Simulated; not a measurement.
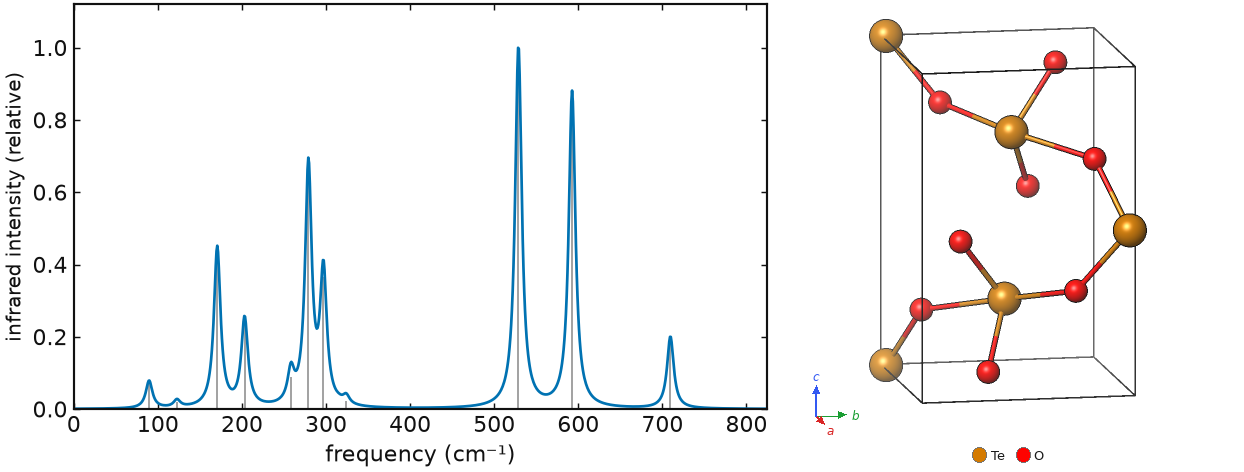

The figure shows the infrared spectrum of the zone-centre phonons for TeO₂, space group P4_32_12 (No. 96). Lines are broadened by Lorentzians of 9.4 cm⁻¹ full width; the spectrum is scaled to its strongest line. These are zero-field (TO) frequencies; inactive modes don't show. The conventional cell is drawn beside the plot.

Starting cell:
```yaml
crystal:
  lattice:
    - [4.83800, 0.00000, 0.00000]
    - [0.00000, 4.83800, 0.00000]
    - [0.00000, 0.00000, 7.46946]
  atoms:
    - { symbol: Te, position: [0.02064, 0.02064, 0.00000] }
    - { symbol: Te, position: [0.47936, 0.52064, 0.75000] }
    - { symbol: Te, position: [0.52064, 0.47936, 0.25000] }
    - { symbol: Te, position: [0.97936, 0.97936, 0.50000] }
    - { symbol: O, position: [0.25026, 0.14170, 0.19290] }
    - { symbol: O, position: [0.35830, 0.75026, 0.94290] }
    - { symbol: O, position: [0.64170, 0.24974, 0.44290] }
    - { symbol: O, position: [0.75026, 0.35830, 0.05710] }
    - { symbol: O, position: [0.24974, 0.64170, 0.55710] }
    - { symbol: O, position: [0.74974, 0.85830, 0.69290] }
    - { symbol: O, position: [0.14170, 0.25026, 0.80710] }
    - { symbol: O, position: [0.85830, 0.74974, 0.30710] }
```

Method: perturbation theory at the zone centre of a relaxed insulator, optical modes (intensities summed over a level), dielectric tensors and Born charges, a negative frequency is imaginary, spin-unpolarised plane waves. Level: PBEsol.

periodic directions 3; potentials PAW; wave cutoff 420 eV; k mesh 4×4×4.

**Which are the strongest infrared lines?**

The strongest infrared line is at 528.8 cm⁻¹, followed by 592.6 (87 % of it), 279.0 (66 % of it) and 170.6 (44 % of it).

Keep in mind: empty bands loosely converged; response not fully shown to be converged on the k mesh; reference bands not vouched for.

Time and hardware: the PBEsol phonon run behind this took 41 s of wall time on one NVIDIA H100 GPU, with 2 threads of AMD EPYC 7R13 (Zen 3). The host was shared, and the program was a development build.
